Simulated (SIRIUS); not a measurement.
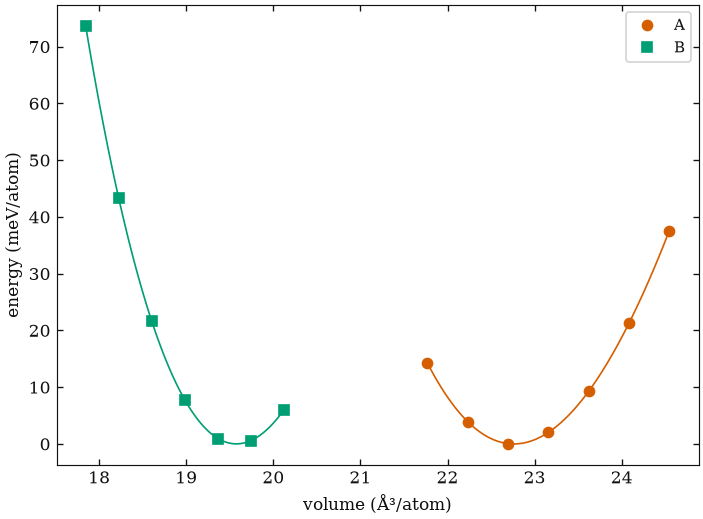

The figure compares two calculations of the energy against volume, each curve from its own zero. The first is for TaS₂, space group P-3m1 (No. 164).

The cell holds 3 atoms.

Method: plane-wave DFT, no spin polarisation; energies at scaled volumes of the given cell, shape and fractions fixed, counted from the fit's minimum, third-order Birch-Murnaghan fit (SIRIUS 7.12.0). Level: PBEsol.

- k mesh: 9×9×5
- occupations: Fermi–Dirac
- smearing width: 0.05 eV
- potentials: dojo sr pbesol 0.4.1 standard
- wave cutoff: 806.7 eV
- density cutoff: 3227 eV

In the second, Ta is replaced by Hf on all its sites, which gives HfS₂ in the same structure.

**Which of A and B is the second calculation, and what did the change do?**

A. The equilibrium volume rises from 19.57 to 22.76 Å³/atom (+16 %) and the bulk modulus falls from 132 to 98 GPa (−26 %).

For both, limits of the calculation: the atomic fractions, and in a volume scan the shape, are frozen while scaling, which makes layered, chain and framework solids too stiff.

V0 and the bulk modulus come from third-order Birch–Murnaghan fits.

Run times: of two timed runs behind this (PBEsol equation of state; inputs of 3 atoms), the shorter took 8 min of wall time and the longer 12 min, on one thread of Arm Neoverse V2 or Intel Xeon Platinum 8259CL (Skylake/Cascade Lake). The hosts were shared with other jobs.
